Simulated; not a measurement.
BN (2 atoms in the cell), run with an electronic-structure code.

```
crystal:
  lattice:
    - [1.2300754418, 0.7101843875, 2.0087119995]
    - [-1.2300754418, 0.7101843875, 2.0087119995]
    - [0.0, -1.4203687749, 2.0087119995]
  atoms:
    - { symbol: B, position: [1.041216519, 1.041216519, 1.041216519] }
    - { symbol: "N", position: [0.291216481, 0.291216481, 0.291216481] }
basis:
  ecutwfc: 420
kpoints:
  mp_grid: { grid: [12, 12, 12] }
hamiltonian:
  xc: pbe
  dispersion: d3bj
scf:
  occupations: { method: fixed }
  max_iter: 80
output:
  forces: true
  eigenvalues: true
  stress: true
```

Run as:
```bash
dft run input.yaml --threads 1 --pin off --max-ram 3072MiB --backend cpu --events-out ev --progress --plain --runs-dir out
```

What does the convergence history look like?

Converged, in 6 iterations. The residual falls at every step. The program put off closing at iteration 5, as it still lacked some of its checks. The input holds an odd setting (fixed occupations whatever the gap). The SCF closed; whether the result suffers isn't judged here.

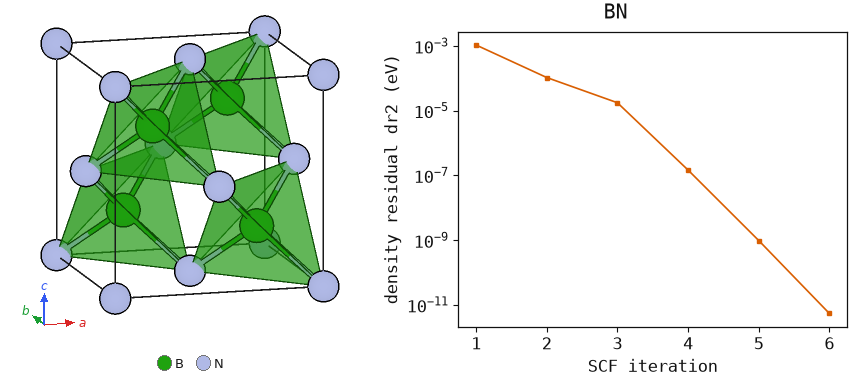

Beside the plot: the structure in its conventional cell.

SCF iterations of a calculation: density residual dr2. The starting density is a sum of atomic densities corrected by a trained network.

Timing: the run behind this (2 atoms in its input) needed 2 s (wall time) on one thread of Intel Xeon at 2.5 GHz (Skylake/Cascade Lake), with a peak memory of 0.27 GiB. The host was shared with other jobs. The program was a development build.
